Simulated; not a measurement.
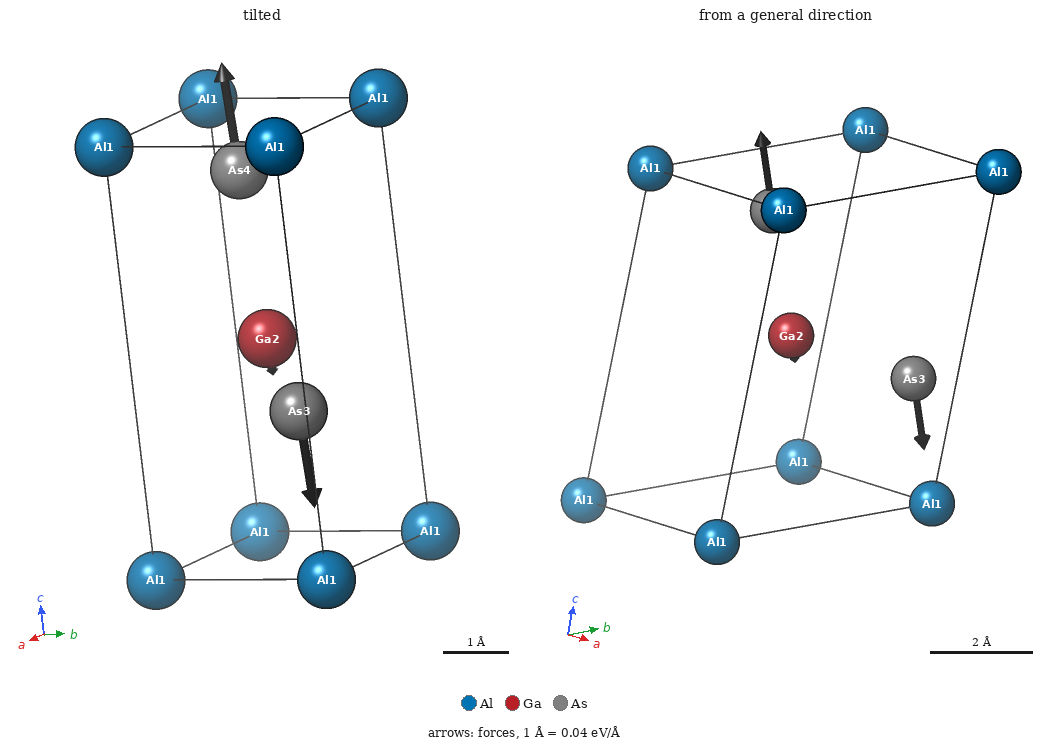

A spheres-only rendering, viewed slightly off an axis and from a general direction. The edges of the cell (the run's own, in a reduced setting) are marked. The arrows are the computed forces on the atoms.

System: AlGaAs2. Method used: DFT r2SCAN, scalar-relativistic, plane waves, PAW. It ran with a kinetic-energy cutoff of 500 eV, k-points about 0.14 Å⁻¹ apart, Gaussian smearing of 0.05 eV, no spin polarisation.

Question: Do the forces show a relaxed structure?

Answer: No. The atoms still feel forces of up to about 0.051 eV/Å, above a usual threshold of 0.01 to 0.03 eV/Å.

The structure comes from a structure listed in the Materials Project. The cell was then strained or its atoms displaced on purpose. A calculation with the program used it as input.

Cost: the r2SCAN single point behind this (4 atoms in its input) took 59 s of wall time on 2 threads of Arm Neoverse V2, with a peak memory of 0.96 GiB. The host was shared, and the program was a development build.
